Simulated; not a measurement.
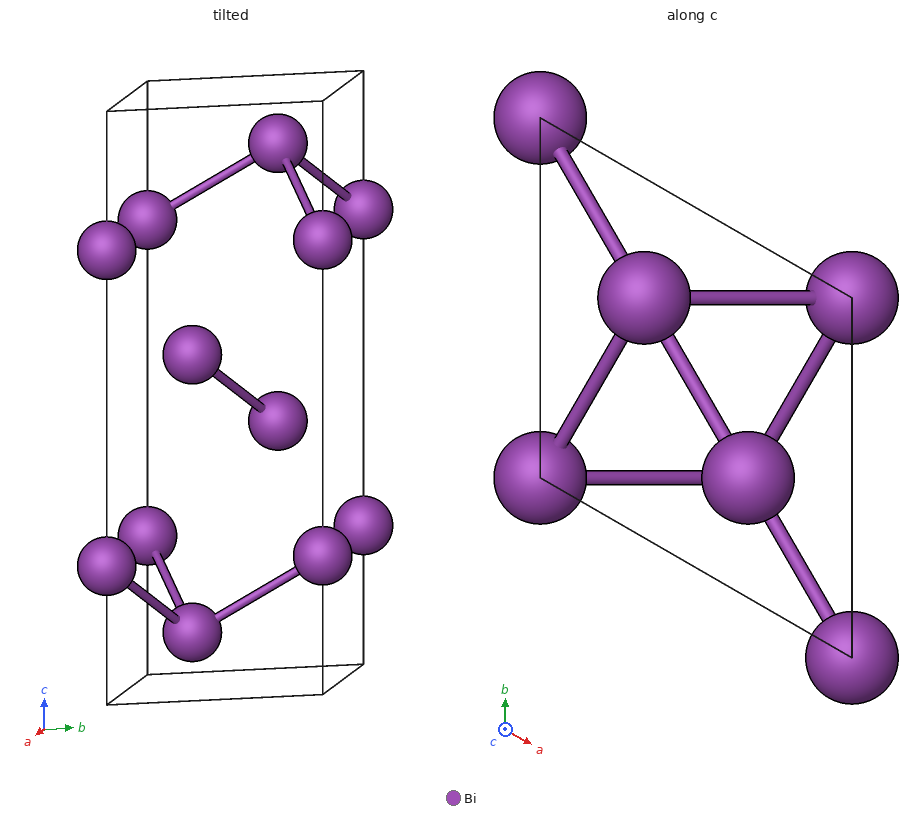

An orthographic ball-and-stick view of the structure, slightly off an axis and along the c axis. The lines enclose the conventional unit cell; boundary atoms appear with their images.

Lattice: a = 4.635 Å, b = 4.635 Å, c = 12.095 Å, α = 90.00°, β = 90.00°, γ = 120.00°.

Sticks mark Bi–Bi up to 3.51 Å (cut-off distances).

The composition is Bi.

### What lattice type does the structure have?

Rhombohedral (trigonal R) lattice; the crystal system is trigonal.

### Name the space group.

R-3m (No. 166), with Bi on 6c.

### To which structure type does it belong?

Α-arsenic (A7) type.

### How many neighbours does Bi have, and of what kind?

Each Bi has three Bi in a trigonal pyramidal arrangement at about 3.1 Å.

### Describe the bonded network.

The contacts within bonding distance build Bi layers parallel to (001).

Origin of the cell: a measured structure from the Crystallography Open Database. The cell was then strained or its atoms displaced on purpose. It went into a calculation with the program.

Run time: the run behind this (2 atoms in its input) took 9.8 s (wall time) on one thread of Intel Xeon Platinum 8375C (Ice Lake), with a peak memory of 0.56 GiB. The host was shared with other jobs. The program was a development build.
